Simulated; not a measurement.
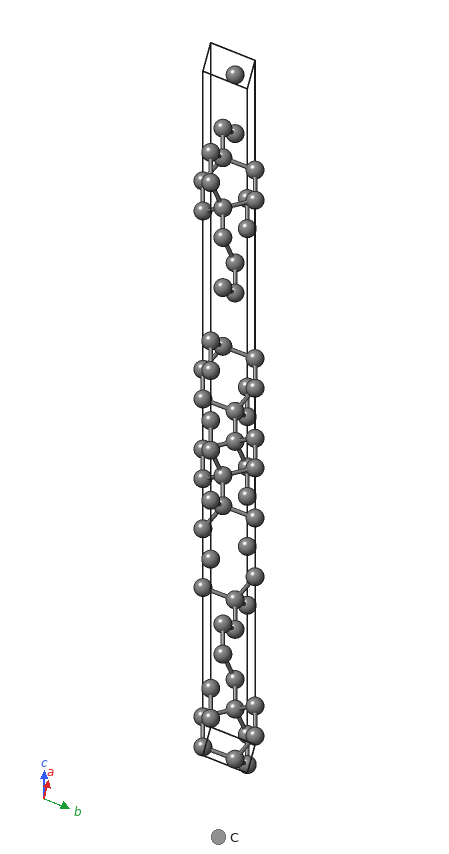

View from a general direction, drawn as a ball-and-stick model. The frame is the conventional unit cell; atoms at its boundary are shown with their periodic copies.

C, space group R3m (No. 160), a = 2.49 Å, b = 2.49 Å, c = 35.26 Å, α = 90.00°, β = 90.00°, γ = 120.00°.

Run with DFT LDA, scalar-relativistic, plane waves, PAW and these settings: a cutoff energy of 420 eV, k-points about 0.29 Å⁻¹ apart, Gaussian smearing of 0.05 eV, no spin polarisation.

**What is the band gap, if any?**

A semiconductor at this level, with a gap of 0.41 eV on the k-mesh (the true edges may lie between mesh points, so the gap can be somewhat smaller).

**What pressure does the calculation give for this cell?**

The computed pressure is -7.6 GPa (stretched: it would shrink). The stress isn't hydrostatic: its largest component is 18.1 GPa in size.

The structure comes from an entry, possibly a prediction, of the Crystallography Open Database. The crystal was then opened or pressed together across a cut. A calculation with the program used it as input.

At this level of theory the run's own cell isn't at rest (stretched, at -8 GPa and forces up to 4.0 eV/Å), so its distances can differ from those at equilibrium, the more so the softer the solid.

Run time: the LDA single point behind this (10 atoms in its input) took 6.3 s (wall time) on 2 threads of Intel Xeon Platinum 8259CL (Skylake/Cascade Lake), with a peak memory of 0.43 GiB. Launch command: `dft run input.yaml --threads 2 --pin off --max-ram 5120MiB --backend cpu --events-out ev --progress --plain --runs-dir out`. The host was shared, and the program was a development build.
